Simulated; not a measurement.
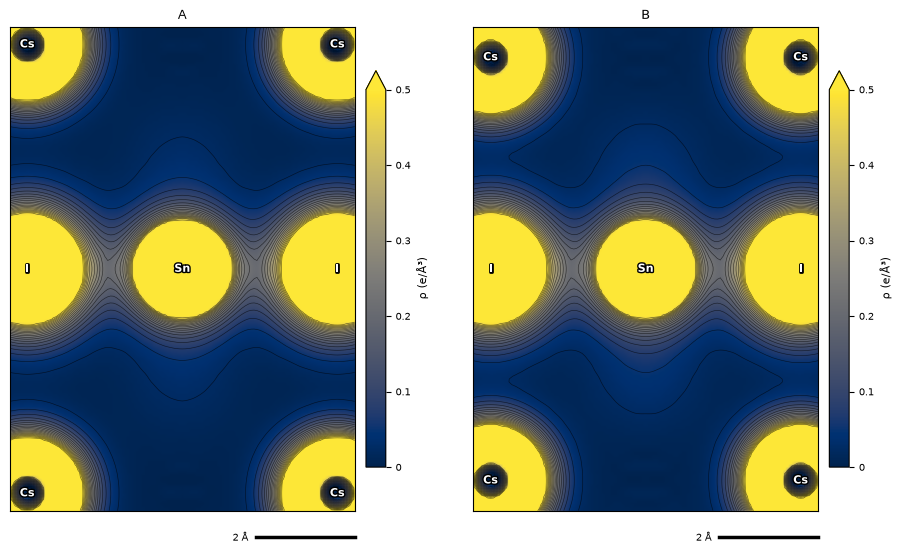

CsSnI3. The valence electron density of two cells that differ in size and shape, on the (101̄) plane of each (indices in the axes of the calculation cell), at one length scale and on one colour scale; one has 46.2 and the other 51.9 Å³ an atom.

Computed with an electronic-structure code, DFT PBE, scalar-relativistic, plane waves, PAW.

The larger cell:

```xyz
5
Lattice="6.2832 0.0000 0.0000 0.0000 6.2832 0.0000 0.0000 0.0000 6.5766" Properties=species:S:1:pos:R:3 pbc="T T T"
Cs    0.0000    0.0000    0.0000
Sn    3.1416    3.1416    3.2883
I     0.0000    3.1416    3.2883
I     3.1416    0.0000    3.2883
I     3.1416    3.1416    0.0000
```

The smaller cell: a = 5.990 Å, b = 6.283 Å, c = 6.137 Å, α = 90.00°, β = 90.00°, γ = 90.00°.

### Which is the denser cell? Describe the effect of the change.

Panel B is the smaller cell, by 11 % in volume. From the larger cell to the smaller, one Sn–I contact goes from 3.14 to 3.14 Å; Cs–I goes from 4.55 to 4.29 Å, and the density at its midpoint from 0.02 to 0.03 e/Å³; the pressure goes from −0.6 to 1.4 GPa.

Run times: of two timed runs behind this (PBE single point; inputs of 5 atoms), the shorter needed 40 s of wall time and the longer 62 s, on one thread of Arm Neoverse V1. The hosts were shared, and the program was a development build.
